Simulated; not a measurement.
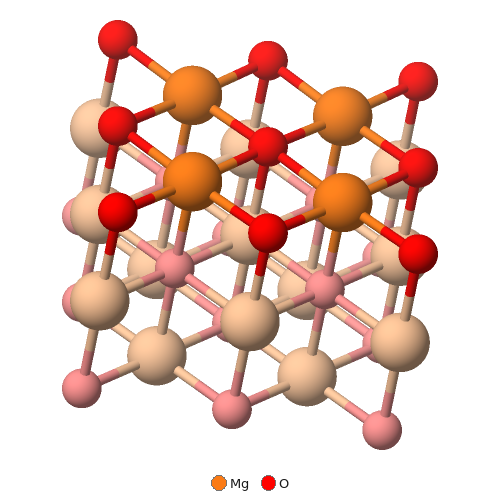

The system is Cl on a MgO(100) slab cut from the Fm-3m phase, its upper half relaxed before the scan (24 atoms of substrate and one adsorbate in a 2 × 2 cell); the picture shows it without the atoms that are moved over the map. Cl is moved over the surface cell; relaxed at each place: the height of the adsorbate's atoms; substrate rigid; the origin of the map has the adsorbate above O21. Places are given modulo a cell vector. The map is drawn in real space over the plane of the surface. The grid has 8 × 8 points; 15 points were computed and 49 follow by symmetry. Places are given in fractions of the 1 × 1 surface cell. Energies: meV, counted from the lowest grid point. Method: DFT PBE, scalar-relativistic, plane waves, PAW. Settings: cutoff 420 eV, k-mesh 5×5×1, gaussian smearing 0.05 eV, spin-polarised.

Range: position of Cl25 along the first surface vector from 0.000 to 0.875; position of Cl25 along the second surface vector from 0.000 to 0.875.

What will the energy surface look like?

Answer. The lowest grid point is at (1/8, 1/8) of the cell vectors [nearest 1 O at 2.37 Å]; the map holds 4 wells of about this depth. The highest grid point, the top site over a surface Mg atom, (4/8, 4/8) of the cell vectors, lies 319 meV above the lowest. On the interpolated surface the easiest way out of the lowest well to a well of about the same depth near (7/8, 1/8) of the cell vectors [nearest 1 O at 2.37 Å] passes a barrier of about 5.5 meV, counted from the interpolated bottom of the well. At the lowest point the adsorbate has 1 O at 2.37 Å as nearest neighbours, at the highest 1 Mg at 2.50 Å. Its relaxed height above the top atom is 2.31 Å at the lowest and 2.45 Å at the highest point.

```csv
"second ↓, first →",0/8,1/8,2/8,3/8,4/8,5/8,6/8,7/8
7/8,8,0,12,121,234,121,12,0
6/8,11,12,48,162,252,162,48,12
5/8,113,121,162,242,295,242,162,121
4/8,234,234,252,295,319,295,252,234
3/8,113,121,162,242,295,242,162,121
2/8,11,12,48,162,252,162,48,12
1/8,8,0,12,121,234,121,12,0
0/8,17,8,11,113,234,113,11,8
```

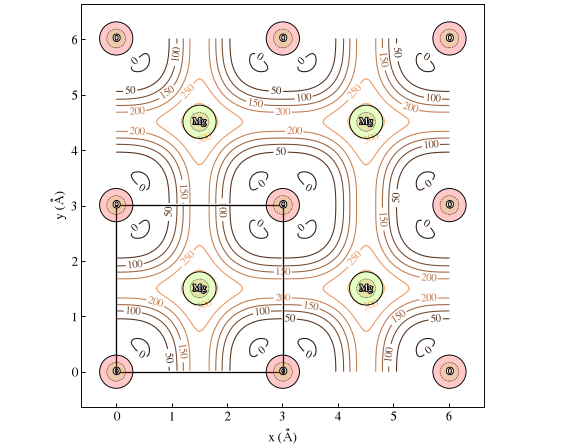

Drawn: contour lines labelled in meV, labelled circles for the atoms of the top layer and small ones for the second layer, the outline of one cell of the 2 × 2 shown. Between grid points the surface is interpolated.

The whole map (15 points run) took 73 min on 8 threads of Arm Neoverse N1, on a shared host.

PAW datasets: the set soft_1.
